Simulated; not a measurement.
System: SrO, space group Fm-3m (No. 225).

Structure:
```
CELL_PARAMETERS angstrom
0.00000 2.56980 2.56980
2.56980 0.00000 2.56980
2.56980 2.56980 0.00000
ATOMIC_POSITIONS crystal
Sr 0.00000 0.00000 0.00000
O 0.50000 0.50000 0.50000
```

Input of one of the runs behind the figure:
```
crystal:
  lattice:
    - [0.0, 2.5698, 2.5698]
    - [2.5698, 0.0, 2.5698]
    - [2.5698, 2.5698, 0.0]
  atoms:
    - { symbol: Sr, position: [0.0, 0.0, 0.0] }
    - { symbol: O, position: [0.5, 0.5, 0.5] }
kpoints:
  mp_grid: { grid: [8, 8, 8] }
  band_path:
    path:
      - [0.0, 0.0, 0.0]
      - [0.5, 0.0, 0.5]
      - [0.625, 0.25, 0.625]
      - [0.375, 0.375, 0.75]
      - [0.0, 0.0, 0.0]
      - [0.5, 0.5, 0.5]
      - [0.5, 0.25, 0.75]
      - [0.5, 0.0, 0.5]
    npoints: 8
scf:
  occupations: { method: fermi_dirac, width: 0.02 }
hamiltonian:
  xc: pbe
  pseudopotentials: { kind: paw }
output:
  forces: true
  stress: true
  eigenvalues: true
  efg: { contact_densities: true }
  populations: true
  bader: true
  dos: { projected: true, de: 0.2, e_range: [-14, 8] }
  write_density: true
  write_potential: true
  elf: true
  volumetric_format: npy
```

Run as:
```bash
dft run input.yaml --threads 1 --pin off --max-ram 2048MiB --backend cpu --events-out ev --progress --plain --runs-dir out
```

Calculation: periodic Kohn-Sham DFT of a crystal at fixed atoms, scaled to the stated factor times the given cell; pressure positive in compression. Level: PBE.

method frozen-core PAW; relativity scalar; k mesh 8×8×8; occupations Fermi–Dirac; smearing width 0.02 eV; wave cutoff 420 eV; PAW set soft_2.

V(given) is 16.97 Å³/atom.

What does the calculation give for the pressure against V/V(given)? The V/V(given) takes the values 0.950, 0.975, 1.000, 1.025, 1.050.

The pressure falls from 8.509 GPa at V/V(given) 0.950 to −1.354 GPa at 1.050, and changes sign near 1.033. The volume at zero pressure from a fit of the pressures is 17.5 Å³/atom. The bulk modulus from that fit is 84.3 GPa.

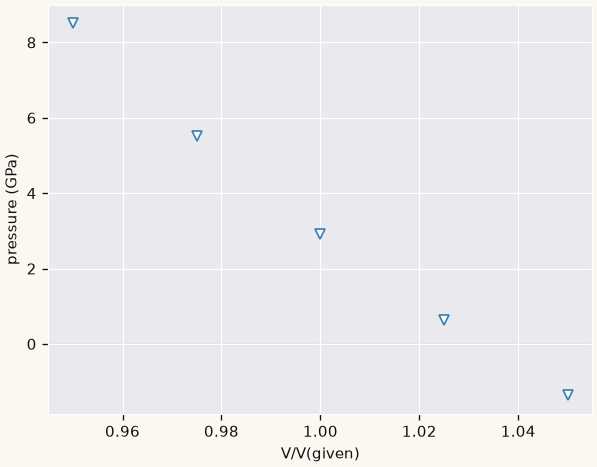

Run times: 5 timed runs behind this (inputs of 2 atoms) needed 1.5 to 7.9 s of wall time each (median 1.6 s), on one thread of Intel Xeon Platinum 8488C (Sapphire Rapids), where recorded. Some hosts were shared, so the times are rough. The program was a development build.
